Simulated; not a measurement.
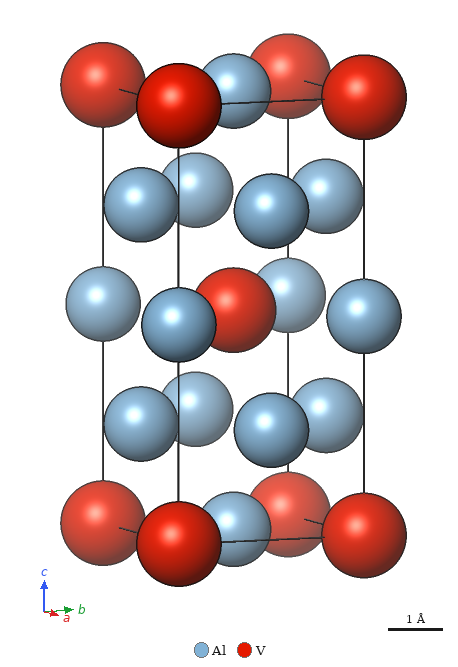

View slightly off an axis, drawn as a spheres-only model. The parallelepiped is the conventional unit cell. Cell: a = 3.77 Å, b = 3.77 Å, c = 8.31 Å, α = 90.00°, β = 90.00°, γ = 90.00°.

The initial geometry was a structure listed in the Materials Project. Earlier steps of the study may have refined or changed the cell and positions. It went into a calculation with the program.

> What structure is drawn here?

The structure is one of Al₃V. The lattice is body-centred tetragonal and the space group I4/mmm (No. 139). One cell contains 6 Al, 2 V, 8 atoms in all. Each Al atom is coordinated by eight Al and four V in a cuboctahedral arrangement (about 2.7 to 2.8 Å to Al, 2.7 to 2.8 Å to V). The V atoms are each bonded to twelve Al in a cuboctahedral arrangement at about 2.7 to 2.8 Å.

Computational set-up: unnamed code, DFT PBE, scalar-relativistic, plane waves, PAW, plane-wave cutoff 420 eV, k-points about 0.15 Å⁻¹ apart, Gaussian smearing of 0.1 eV, no spin polarisation.

> Is it conducting or gapped at this level?

No gap: in this calculation bands cross the Fermi level.

> What net charge does each kind of atom have (Bader)?

Al -0.05 to +0.06 e; V +0.04 e.

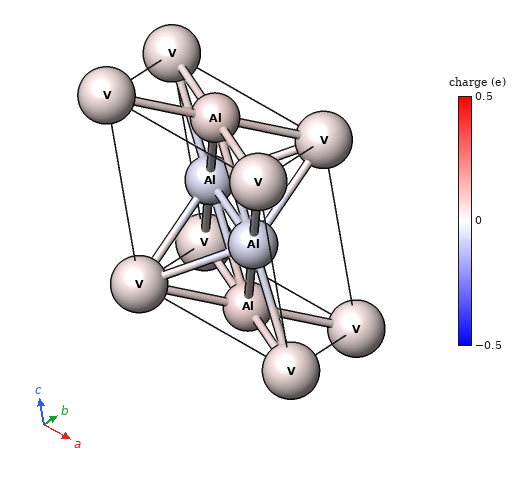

The atoms coloured by those charges. The run's cell of 4 atoms is drawn in a reduced setting, so axes and origin can differ from the first picture.

> Is this the optimised geometry for these settings?

Yes. All forces vanish to within 0.01 eV/Å. The pressure is 0.0 GPa, close to zero.

Cost: the PBE single point behind this (4 atoms in its input) needed 93 s of wall time on one thread of Arm Neoverse V2, with a peak memory of 0.96 GiB. The command was `dft run input.yaml --threads 1 --pin off --max-ram 2560MiB --backend cpu --events-out ev --progress --plain --runs-dir out`. The host was shared, so the time is rough. The program was a development build.
